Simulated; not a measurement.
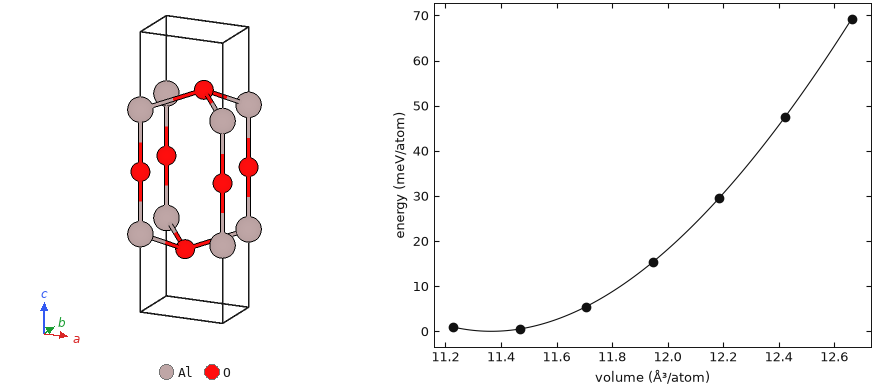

Plotted: energy against volume for Al₂O₃, space group P-3m1 (No. 164). The conventional cell is drawn beside the plot.

Cell as given: a = 3.017 Å, b = 3.017 Å, c = 7.575 Å, α = 90.00°, β = 90.00°, γ = 120.00°; 5 atoms.

Method: all-electron LAPW DFT, no spin polarisation; energies at scaled volumes of the given cell, shape and fractions fixed, counted from the fit's minimum, third-order Birch-Murnaghan fit. Level: LDA.

| setting | value |
| --- | --- |
| k mesh | 10×10×4 |
| occupations | Fermi–Dirac |
| smearing width | 0.05 eV |
| potentials | all electron LAPW, scalar relativistic |
| program settings | basis error eV/atom 0.002 |

This calculation gives: equilibrium volume 11.37 Å³/atom and bulk modulus 180 GPa.

Now the level changes from LDA to PBEsol. How do these quantities change?

The equilibrium volume rises from 11.37 to 11.67 Å³/atom (+2.6 %) and the bulk modulus falls from 180 to 169 GPa (−6.1 %).

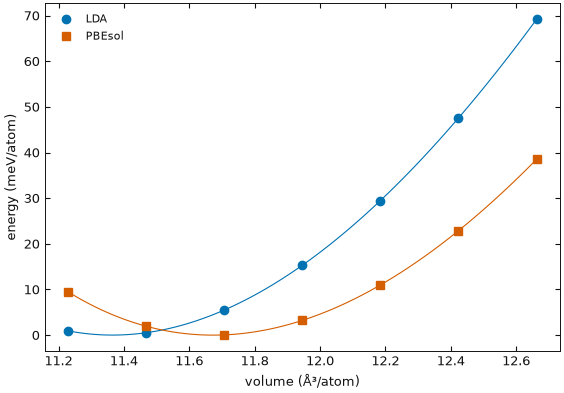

The two results together.

For both, limits of the calculation: the atomic fractions, and in a volume scan the shape, are frozen while scaling, which makes layered, chain and framework solids too stiff.

V0 and the bulk modulus come from third-order Birch–Murnaghan fits.

Wall-clock times with 5 atoms in the input: LDA equation of state, 48 s; PBEsol equation of state, 51 s. They ran on 4 threads of Intel Xeon Platinum 8488C (Sapphire Rapids). This isn't a like-for-like benchmark. The hosts were shared, so the times are rough. The program was a development build.
